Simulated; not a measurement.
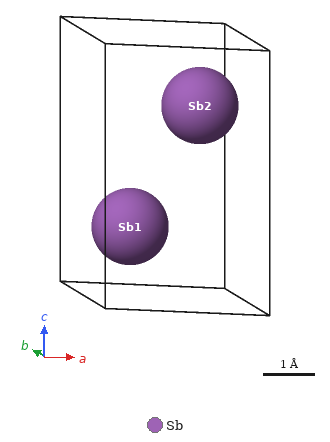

Fig. 1: The structure as given in the input (spheres-only view of the cell of the calculation, seen slightly off an axis; atoms are numbered from 1 in the order of the input).

## From Sb to Bi

System: Sb (P6₃/mmc, 2 atoms in the cell).
Method of run 1: DFT PBE+D3(BJ), scalar-relativistic, plane waves, PAW, no spin polarisation.
System of run 2: Bi (2 atoms in the cell).

On run 1: The structure derives from an entry of the Crystallography Open Database. On run 2: The structure was made by swapping elements on the sites of another compound; it need not be a known phase. It belongs to a series of runs on one base structure; here: Sb -> Bi on all its sites, cell and atoms relaxed. Text and figures count atoms from 1; the logs count them from 0 in places.

### The input, run 1
```yaml
crystal:
  lattice:
    - [3.3690001795, 0.0, 0.0]
    - [-1.6845000898, 2.9176397408, 0.0]
    - [0.0, 0.0, 5.33]
  atoms:
    - { symbol: Sb, position: [0.3333333333, 0.6666666667, 0.25] }
    - { symbol: Sb, position: [0.6666666667, 0.3333333333, 0.75] }
basis:
  ecutwfc: 420
kpoints:
  mp_grid: { grid: [15, 15, 8] }
hamiltonian:
  xc: pbe
  dispersion: d3bj
scf:
  occupations: { method: gaussian, width: 0.1 }
output:
  forces: true
  stress: true
  eigenvalues: true
  write_density: true
  write_potential: true
  elf: true
  volumetric_format: npy
relax:
  adjacent_minimum: "off"
  f_tol: 0.005
  max_steps: 80
  cell: { stress_tol: 0.05 }
```

Launched with:
```bash
dft run input.yaml --threads 1 --pin off --max-ram 2560MiB --backend cpu --events-out ev --progress --plain --runs-dir out
```

Hardware: 1 thread of Intel Xeon @ 2.50GHz (Skylake/Cascade Lake), 192 GiB of memory available, shared host.

### Output, shortened to warnings, some set-up lines, iterations and results (run 1)
```
Basis set: ecut = 420 eV, 1037 PW (Γ), exchange–correlation on 48×48×72 points (8 copies of the dense FFT grid, shifted against one another)
Symmetry: 24 space group operations
k-points: 135 of 1800
Initial density: superposition of atomic densities (neutral atoms: chi_scale 0, normalization atom), corrected by the library's trained network
[...]
SCF iter   1: F=—  HF=-12969.470209 eV  |F-HF|=—  |Δ(HF+E_count)|=         —  Δρ=1.39e-3  dr2=5.70e-4  ethr=1.77e-3  ⟨swp⟩=5.6  Hψ=12390  notcnv=0
SCF iter   2: F=—  HF=-12969.469209 eV  |F-HF|=—  |Δ(HF+E_count)|=   1.00e-3  Δρ=9.22e-4  dr2=2.52e-4  ethr=1.90e-6  ⟨swp⟩=2.2  Hψ=5649  notcnv=0
SCF iter   3: F=—  HF=-12969.469362 eV  |F-HF|=—  |Δ(HF+E_count)|=   1.53e-4  Δρ=4.92e-4  dr2=7.99e-5  ethr=8.40e-7  ⟨swp⟩=2.0  Hψ=3186  notcnv=0
SCF iter   4: F=—  HF=-12969.469425 eV  |F-HF|=—  |Δ(HF+E_count)|=   6.30e-5  Δρ=1.27e-4  dr2=4.14e-6  ethr=2.66e-7  ⟨swp⟩=2.4  Hψ=3749  notcnv=0
SCF iter   5: F=—  HF=-12969.469424 eV  |F-HF|=—  |Δ(HF+E_count)|=   1.14e-6  Δρ=3.20e-5  dr2=3.20e-7  ethr=1.38e-8  ⟨swp⟩=2.0  Hψ=4536  notcnv=0
[... 22 lines ...]
SCF iter   3: F=—  HF=-12969.483011 eV  |F-HF|=—  |Δ(HF+E_count)|=   9.45e-8  Δρ=1.21e-6  dr2=3.08e-10  ethr=6.00e-11  ⟨swp⟩=2.3  Hψ=4344  notcnv=0
SCF iter   4: F=—  HF=-12969.483011 eV  |F-HF|=—  |Δ(HF+E_count)|=  4.73e-11  Δρ=4.76e-7  dr2=6.81e-11  ethr=1.03e-12  ⟨swp⟩=2.0  Hψ=4578  notcnv=0
SCF iter   5: F=-12969.483011 eV  HF=-12969.483011 eV  |F-HF|=7.28e-12  |Δ(HF+E_count)|=  2.55e-11  Δρ=1.56e-7  dr2=6.45e-12  ethr=1.00e-12  ⟨swp⟩=6.8  Hψ=12436  notcnv=0
SCF 5 converged in 5 iterations: F = -12969.483011 eV  dr2 = 6.45e-12
relax step   5: F+E_penalty+E_count = -12969.48301088 eV  Δ(F+E_penalty+E_count) = +5.594e-5 eV  max|allowed force component| = 2.544e-17 eV/Å  Δτ_max = 0.0000 Å  P = -0.044 …
basis re-selected at this cell: Δ(F+E_penalty+E_count) = +5.594e-5 eV, ΔP = -0.001 GPa vs the last step (what re-selecting the basis moved, of the pressure what is left beyond the Pulay correction that the steps carried, after the strain that the cell walked since its last selection, with what the …
SCF converged after 5 iterations
Free energy (F): -12969.483011 eV
Harris-Foulkes:  -12969.483011 eV  (|F-HF|=7.28e-12)
Internal energy: -12969.475299 eV  (E = F + TS)
E sigma→0 (E₀):  -12969.479155 eV
Entropy (-TS):   -0.007712 eV (-3.856 meV/atom)
Fermi energy:    12.226081 eV
--- Per-component energies (eV) ---
  E_band       = -274.773207
  E_kinetic    = 414.169490
  E_local      = -2818.342511  (includes V_loc(G=0)·N_el)
  E_nonlocal   = 723.009209
  E_hartree    = 1292.652002
  E_xc         = -277.644207
  E_vxc        = -193.462805  (∫ρ·V_xc dr)
  E_paw        = -9148.829234  (= ΣΔE_a)
  E_vpaw       = -985.450455  (= ΣTr[D̂ρ^β])
  E_aug_tail   = -0.000003  (compensation charges beyond the density's cutoff)
  E_ewald      = -3153.408649
  E_disp       = -1.081397  (pairwise vdW)
  E_smearing   = -0.007712  (= −TS)
  E_closure    = -0.000000  (closes the sum)
  Σ components = -12969.483011   (vs F -12969.483011, Δ=0.00e0)
--- Forces (eV/Å), atoms counted from 1 ---
  atom   1  Sb     0.00000000    -0.00000000     0.00000000
  atom   2  Sb    -0.00000000     0.00000000     0.00000000
  max |Σ_I F_I| component: 0.00e0 eV/Å
--- Stress (GPa, compression-positive) ---
       -0.042644       0.000000       0.000000
        0.000000      -0.042644       0.000000
        0.000000       0.000000      -0.047985
  P = ⅓ Tr σ = -0.0444 GPa (-0.444 kbar)
--- Relaxed structure (4 steps of the walk, 4 accepted, 1 SCFs on fresh bases) ---
  F+E_penalty+E_count = -12969.48301088 eV   max|allowed force component| = 2.544e-17 eV/Å   (the final SCF, on the basis selected at the relaxed cell)
  cell:  # Å, volume = 52.2552 Å³
    - [3.3148867485486777, 2.8403863770472926e-11, 0.0]
    - [-1.6574433742989374, 2.8707761348973517, 0.0]
    - [0.0, 0.0, 5.4911318038530625]
  atoms:
[...]
```

For run 2 the input was changed thus:
```diff
-    - [3.3690001795, 0.0, 0.0]
-    - [-1.6845000898, 2.9176397408, 0.0]
-    - [0.0, 0.0, 5.33]
+    - [3.4596367329, 0.0, 0.0]
+    - [-1.7298183665, 2.9961332985, 0.0]
+    - [0.0, 0.0, 5.7309111094]
-    - { symbol: Sb, position: [0.3333333333, 0.6666666667, 0.25] }
-    - { symbol: Sb, position: [0.6666666667, 0.3333333333, 0.75] }
+    - { symbol: Bi, position: [0.3333333333, 0.6666666667, 0.25] }
+    - { symbol: Bi, position: [0.6666666667, 0.3333333333, 0.75] }
-  f_tol: 0.005
-  max_steps: 80
-  cell: { stress_tol: 0.05 }
+  f_tol: 0.01
+  max_steps: 60
+  cell: { stress_tol: 0.1 }
```

What does this change do to the results?

The total energies belong to different systems, so their difference says nothing on which is more stable or more accurate. The volume per atom goes from 26.13 to 30.19 Å³. The SCF takes 18 iterations over all geometry steps against 22.

### Output, shortened to warnings, some set-up lines, iterations and results (run 2)
```
Basis set: ecut = 420 eV, 1129 PW (Γ), exchange–correlation on 48×48×80 points (8 copies of the dense FFT grid, shifted against one another)
Symmetry: 24 space group operations
k-points: 135 of 1800
Initial density: superposition of atomic densities (neutral atoms: chi_scale 0, normalization atom), corrected by the library's trained network
[...]
SCF iter   1: F=—  HF=-24793.838635 eV  |F-HF|=—  |Δ(HF+E_count)|=         —  Δρ=1.31e-3  dr2=8.95e-4  ethr=1.77e-3  ⟨swp⟩=5.6  Hψ=11789  notcnv=0
SCF iter   2: F=—  HF=-24793.837532 eV  |F-HF|=—  |Δ(HF+E_count)|=   1.10e-3  Δρ=8.00e-4  dr2=3.44e-4  ethr=2.98e-6  ⟨swp⟩=2.3  Hψ=5606  notcnv=0
SCF iter   3: F=—  HF=-24793.837695 eV  |F-HF|=—  |Δ(HF+E_count)|=   1.63e-4  Δρ=3.15e-4  dr2=6.27e-5  ethr=1.15e-6  ⟨swp⟩=2.0  Hψ=2917  notcnv=0
SCF iter   4: F=—  HF=-24793.837680 eV  |F-HF|=—  |Δ(HF+E_count)|=   1.48e-5  Δρ=1.15e-4  dr2=4.81e-6  ethr=2.09e-7  ⟨swp⟩=2.0  Hψ=3097  notcnv=0
SCF iter   5: F=-24793.837680 eV  HF=-24793.837680 eV  |F-HF|=7.11e-8  |Δ(HF+E_count)|=   2.79e-7  Δρ=1.19e-5  dr2=7.24e-8  ethr=1.60e-8  ⟨swp⟩=2.0  Hψ=4541  notcnv=0
[... 16 lines ...]
SCF iter   3: F=—  HF=-24793.840594 eV  |F-HF|=—  |Δ(HF+E_count)|=   1.53e-5  Δρ=2.64e-6  dr2=5.88e-9  ethr=3.13e-10  ⟨swp⟩=1.9  Hψ=3027  notcnv=0
SCF iter   4: F=—  HF=-24793.840594 eV  |F-HF|=—  |Δ(HF+E_count)|=   1.30e-9  Δρ=1.17e-6  dr2=6.25e-10  ethr=1.96e-11  ⟨swp⟩=2.0  Hψ=3200  notcnv=0
SCF iter   5: F=-24793.840594 eV  HF=-24793.840594 eV  |F-HF|=3.64e-12  |Δ(HF+E_count)|=   2.90e-9  Δρ=1.43e-7  dr2=8.24e-12  ethr=1.00e-12  ⟨swp⟩=6.1  Hψ=16501  notcnv=0
SCF 4 converged in 5 iterations: F = -24793.840594 eV  dr2 = 8.24e-12
relax step   4: F+E_penalty+E_count = -24793.84059419 eV  Δ(F+E_penalty+E_count) = -2.133e-4 eV  max|allowed force component| = 8.558e-17 eV/Å  Δτ_max = 0.0000 Å  P = -0.015 …
basis re-selected at this cell: Δ(F+E_penalty+E_count) = -2.133e-4 eV, ΔP = -0.002 GPa vs the last step (what re-selecting the basis moved, of the pressure what is left beyond the Pulay correction that the steps carried, after the strain that the cell walked since its last selection, with what the …
SCF converged after 5 iterations
Free energy (F): -24793.840594 eV
Harris-Foulkes:  -24793.840594 eV  (|F-HF|=3.64e-12)
Internal energy: -24793.832579 eV  (E = F + TS)
E sigma→0 (E₀):  -24793.836587 eV
Entropy (-TS):   -0.008015 eV (-4.007 meV/atom)
Fermi energy:    12.397462 eV
--- Per-component energies (eV) ---
  E_band       = -150.207067
  E_kinetic    = 604.990723
  E_local      = -2752.658296  (includes V_loc(G=0)·N_el)
  E_nonlocal   = 1119.954462
  E_hartree    = 869.376900
  E_xc         = -303.471830
  E_vxc        = -289.638831  (∫ρ·V_xc dr)
  E_paw        = -21325.863910  (= ΣΔE_a)
  E_vpaw       = -571.607989  (= ΣTr[D̂ρ^β])
  E_aug_tail   = -0.000866  (compensation charges beyond the density's cutoff)
  E_ewald      = -3005.115424
  E_disp       = -1.044337  (pairwise vdW)
  E_smearing   = -0.008015  (= −TS)
  E_closure    = 0.000000  (closes the sum)
  Σ components = -24793.840594   (vs F -24793.840594, Δ=0.00e0)
--- Forces (eV/Å), atoms counted from 1 ---
  atom   1  Bi     0.00000000     0.00000000    -0.00000000
  atom   2  Bi    -0.00000000    -0.00000000     0.00000000
  max |Σ_I F_I| component: 1.62e-17 eV/Å
--- Stress (GPa, compression-positive) ---
       -0.017522       0.000000      -0.000000
        0.000000      -0.017522      -0.000000
       -0.000000      -0.000000      -0.009714
  P = ⅓ Tr σ = -0.0149 GPa (-0.149 kbar)
--- Relaxed structure (3 steps of the walk, 3 accepted, 1 SCFs on fresh bases) ---
  F+E_penalty+E_count = -24793.84059419 eV   max|allowed force component| = 8.558e-17 eV/Å   (the final SCF, on the basis selected at the relaxed cell)
  cell:  # Å, volume = 60.3797 Å³
    - [3.47937182709706, 2.903214959219564e-11, -5.67866249186123e-30]
    - [-1.7396859135736729, 3.0132243914634156, -5.894312508112882e-19]
    - [1.5086591049421882e-33, -1.1274458667033066e-18, 5.759150572819629]
  atoms:
    - { symbol: Bi, position: [0.33333333333333337, 0.6666666666666666, 0.25] }
    - { symbol: Bi, position: [0.6666666666666666, 0.33333333333333326, 0.7499999999999999] }
```

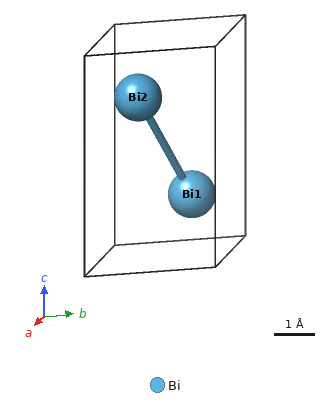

Fig. 2: The input structure of run 2 (ball-and-stick view of the cell of the calculation, seen slightly off an axis; atoms are numbered from 1 in the order of the input).

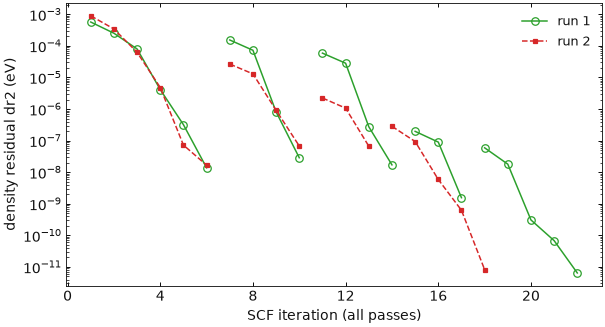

Fig. 3: Convergence of the two runs: density residual dr2 against the SCF iteration. A break in a curve parts two SCF passes. Run 1 takes 22 iterations in all, and run 2 takes 18.

### The two runs side by side

| quantity | run 1 | run 2 |
| --- | --- | --- |
| outcome | converged | converged |
| free energy per atom (eV) | −6484.7415 | −12396.9203 |
| energy per atom, smearing taken to zero (eV) | −6484.7396 | −12396.9183 |
| gap on the mesh (eV) | 0.00 | 0.00 |
| pressure (GPa) | −0.04 | −0.01 |
| volume per atom (Å³) | 26.13 | 30.19 |
| largest force (eV/Å) | 0.000 | 0.000 |
| SCF iterations | 22 | 18 |
| irreducible k-points | 135 | 135 |
| wall time (shared host) | 60 s | 52 s |

For run 2: Spin–orbit coupling is left out, which matters for Bi.
